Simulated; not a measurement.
## Two runs on RuSi

System: RuSi (Pm-3m, 2 atoms in the cell).
Method of run 1: DFT PBEsol, scalar-relativistic, plane waves, PAW, no spin polarisation.

The structure derives from a Materials Project entry. Text and figures count atoms from 1; the logs count them from 0 in places.

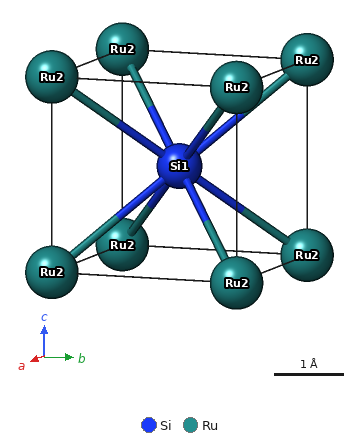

Fig. 1: The input geometry (ball-and-stick view of the cell of the calculation, seen slightly off an axis; atoms are numbered from 1 in the order of the input). Near neighbours in the crystal (not all of them lie inside the picture): Si has 8 Ru at 2.52 Å; Ru has 8 Si at 2.52 Å.

**Input file, run 1**
```yaml
crystal:
  lattice:
    - [2.9057135071, 0.0, 0.0]
    - [0.0, 2.9057135071, 0.0]
    - [0.0, 0.0, 2.9057135071]
  atoms:
    - { symbol: Si, position: [0.5, 0.5, 0.5] }
    - { symbol: Ru, position: [0.0, 0.0, 0.0] }
basis:
  ecutwfc: 420
kpoints:
  mp_grid: { grid: [14, 14, 14] }
hamiltonian:
  xc: pbesol
scf:
  occupations: { method: gaussian, width: 0.1 }
output:
  forces: true
  stress: true
  eigenvalues: true
```

Command:
```bash
dft run input.yaml --threads 1 --pin off --max-ram 1331MiB --backend cpu --events-out ev --progress --plain --runs-dir out
```

Hardware: 1 thread of an x86-64 CPU, shared host.

**Output, shortened to warnings, some set-up lines, iterations and results (run 1)**
```
Basis set: ecut = 420 eV, 461 PW (Γ), exchange–correlation on 40×40×40 points (8 copies of the dense FFT grid, shifted against one another)
Symmetry: 48 space group operations
k-points: 120 of 2744
Initial density: superposition of atomic densities (neutral atoms: chi_scale 0, normalization atom), corrected by the library's trained network
[...]
SCF iter   1: F=—  HF=-6439.435976 eV  |F-HF|=—  |Δ(HF+E_count)|=         —  Δρ=1.02e-2  dr2=2.92e-2  ethr=1.77e-3  ⟨swp⟩=5.1  Hψ=9234  notcnv=0
SCF iter   2: F=—  HF=-6439.431182 eV  |F-HF|=—  |Δ(HF+E_count)|=   4.79e-3  Δρ=5.98e-3  dr2=1.09e-2  ethr=1.46e-4  ⟨swp⟩=1.0  Hψ=2641  notcnv=0
SCF iter   3: F=—  HF=-6439.428825 eV  |F-HF|=—  |Δ(HF+E_count)|=   2.36e-3  Δρ=5.65e-4  dr2=5.87e-5  ethr=5.44e-5  ⟨swp⟩=2.4  Hψ=2433  notcnv=0
SCF iter   4: F=—  HF=-6439.428860 eV  |F-HF|=—  |Δ(HF+E_count)|=   3.51e-5  Δρ=1.38e-4  dr2=4.17e-6  ethr=2.94e-7  ⟨swp⟩=2.0  Hψ=2600  notcnv=0
SCF iter   5: F=-6439.428859 eV  HF=-6439.428859 eV  |F-HF|=3.13e-8  |Δ(HF+E_count)|=   6.93e-7  Δρ=1.50e-5  dr2=4.51e-8  ethr=2.08e-8  ⟨swp⟩=2.6  Hψ=2590  notcnv=0
SCF iter   6: F=-6439.428859 eV  HF=-6439.428859 eV  |F-HF|=1.78e-10  |Δ(HF+E_count)|=   7.76e-9  Δρ=1.45e-6  dr2=2.52e-10  ethr=2.26e-10  ⟨swp⟩=2.3  Hψ=5913  notcnv=0
SCF 1 converged in 6 iterations: F = -6439.428859 eV  dr2 = 2.52e-10
SCF converged after 6 iterations
Free energy (F): -6439.428859 eV
Harris-Foulkes:  -6439.428859 eV  (|F-HF|=1.78e-10)
Internal energy: -6439.427507 eV  (E = F + TS)
E sigma→0 (E₀):  -6439.428183 eV
Entropy (-TS):   -0.001352 eV (-0.676 meV/atom)
Fermi energy:    19.860598 eV
--- Per-component energies (eV) ---
  E_band       = -63.812394
  E_kinetic    = 563.962590
  E_local      = -1639.155098  (includes V_loc(G=0)·N_el)
  E_nonlocal   = 370.279093
  E_hartree    = 578.764905
  E_xc         = -247.958609
  E_vxc        = -290.579528  (∫ρ·V_xc dr)
  E_paw        = -3899.020958  (= ΣΔE_a)
  E_vpaw       = -225.848403  (= ΣTr[D̂ρ^β])
  E_aug_tail   = -0.000222  (compensation charges beyond the density's cutoff)
  E_ewald      = -2166.584064
  E_core_change = 0.284857  (= ΣΔE_core)
  E_smearing   = -0.001352  (= −TS)
  E_closure    = -0.000000  (closes the sum)
  Σ components = -6439.428859   (vs F -6439.428859, Δ=0.00e0)
--- Forces (eV/Å), atoms counted from 1 ---
  atom   1  Si    -0.00000000     0.00000000     0.00000000
  atom   2  Ru    -0.00000000     0.00000000    -0.00000000
  max |Σ_I F_I| component: 1.16e-30 eV/Å
--- Stress (GPa, compression-positive) ---
        1.089110       0.000000       0.000000
        0.000000       1.089110       0.000000
        0.000000       0.000000       1.089110
  P = ⅓ Tr σ = 1.0891 GPa (10.891 kbar)
```

For run 2 the input was changed thus:
```diff
-    - [2.9057135071, 0.0, 0.0]
-    - [0.0, 2.9057135071, 0.0]
-    - [0.0, 0.0, 2.9057135071]
+    - [2.8229830672, 0.0, 0.0]
+    - [0.0, 2.8229830672, 0.0]
+    - [0.0, 0.0, 2.8229830672]
-  xc: pbesol
+  xc: pbe
```

What does this change do to the results?

The total energies belong to different methods, so their difference says nothing on which is more stable or more accurate. The pressure goes from 1.09 to 39.37 GPa. The volume per atom goes from 12.27 to 11.25 Å³. The functional changes from PBEsol to PBE. The number of SCF iterations is the same.

**Output, shortened to warnings, some set-up lines, iterations and results (run 2)**
```
Basis set: ecut = 420 eV, 461 PW (Γ), exchange–correlation on 40×40×40 points (8 copies of the dense FFT grid, shifted against one another)
Symmetry: 48 space group operations
k-points: 120 of 2744
Initial density: superposition of atomic densities (neutral atoms: chi_scale 0, normalization atom), corrected by the library's trained network
[...]
SCF iter   1: F=—  HF=-6515.448374 eV  |F-HF|=—  |Δ(HF+E_count)|=         —  Δρ=6.56e-3  dr2=1.05e-2  ethr=1.77e-3  ⟨swp⟩=5.1  Hψ=9417  notcnv=0
SCF iter   2: F=—  HF=-6515.444407 eV  |F-HF|=—  |Δ(HF+E_count)|=   3.97e-3  Δρ=4.26e-3  dr2=4.78e-3  ethr=5.23e-5  ⟨swp⟩=1.4  Hψ=2692  notcnv=0
SCF iter   3: F=—  HF=-6515.442986 eV  |F-HF|=—  |Δ(HF+E_count)|=   1.42e-3  Δρ=4.35e-4  dr2=1.09e-5  ethr=2.39e-5  ⟨swp⟩=2.3  Hψ=2551  notcnv=0
SCF iter   4: F=—  HF=-6515.442996 eV  |F-HF|=—  |Δ(HF+E_count)|=   1.04e-5  Δρ=1.44e-4  dr2=4.43e-6  ethr=5.47e-8  ⟨swp⟩=2.0  Hψ=2871  notcnv=0
SCF iter   5: F=-6515.442995 eV  HF=-6515.442995 eV  |F-HF|=8.64e-9  |Δ(HF+E_count)|=   1.26e-6  Δρ=1.34e-5  dr2=1.12e-8  ethr=2.22e-8  ⟨swp⟩=2.6  Hψ=2575  notcnv=0
SCF iter   6: F=-6515.442995 eV  HF=-6515.442995 eV  |F-HF|=1.75e-10  |Δ(HF+E_count)|=   6.00e-9  Δρ=2.89e-6  dr2=4.07e-10  ethr=5.60e-11  ⟨swp⟩=2.1  Hψ=5239  notcnv=0
SCF 1 converged in 6 iterations: F = -6515.442995 eV  dr2 = 4.07e-10
SCF converged after 6 iterations
Free energy (F): -6515.442995 eV
Harris-Foulkes:  -6515.442995 eV  (|F-HF|=1.75e-10)
Internal energy: -6515.442079 eV  (E = F + TS)
E sigma→0 (E₀):  -6515.442537 eV
Entropy (-TS):   -0.000916 eV (-0.458 meV/atom)
Fermi energy:    22.195214 eV
--- Per-component energies (eV) ---
  E_band       = -25.746443
  E_kinetic    = 570.892879
  E_local      = -1552.268995  (includes V_loc(G=0)·N_el)
  E_nonlocal   = 369.508705
  E_hartree    = 553.015235
  E_xc         = -251.874204
  E_vxc        = -294.277865  (∫ρ·V_xc dr)
  E_paw        = -3974.637516  (= ΣΔE_a)
  E_vpaw       = -225.631313  (= ΣTr[D̂ρ^β])
  E_aug_tail   = -0.000132  (compensation charges beyond the density's cutoff)
  E_ewald      = -2230.078052
  E_smearing   = -0.000916  (= −TS)
  E_closure    = 0.000000  (closes the sum)
  Σ components = -6515.442995   (vs F -6515.442995, Δ=0.00e0)
--- Forces (eV/Å), atoms counted from 1 ---
  atom   1  Si    -0.00000000     0.00000000    -0.00000000
  atom   2  Ru    -0.00000000     0.00000000     0.00000000
  max |Σ_I F_I| component: 2.24e-30 eV/Å
--- Stress (GPa, compression-positive) ---
       39.373503       0.000000       0.000000
       -0.000000      39.373503       0.000000
        0.000000       0.000000      39.373503
  P = ⅓ Tr σ = 39.3735 GPa (393.735 kbar)
```

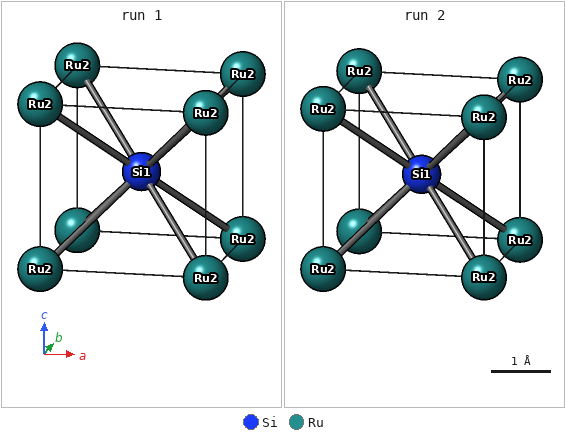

Fig. 2: The two input geometries at one scale (ball-and-stick view of the cell of the calculation, seen slightly off an axis). No atom moves by more than 0.005 Å relative to the cell. The volume changes by −8.3 %, with a = b = c 2.906 → 2.823 Å (−2.8 %). Among the contacts that change: Si1–Ru2 2.516 → 2.445 Å.

**The two runs side by side**

```tsv
quantity	run 1	run 2
outcome	converged	converged
free energy per atom (eV)	−3219.7144	−3257.7215
energy per atom, smearing taken to zero (eV)	−3219.7141	−3257.7213
gap on the mesh (eV)	0.00	0.00
pressure (GPa)	1.09	39.37
volume per atom (Å³)	12.27	11.25
largest force (eV/Å)	0.000	0.000
SCF iterations	6	6
irreducible k-points	120	120
plane waves at Γ	461	461
wall time (shared host)	6.5 s	5.9 s
```

For run 2: The cell is under a pressure of 39 GPa at this level, so it is not at its volume of zero pressure.
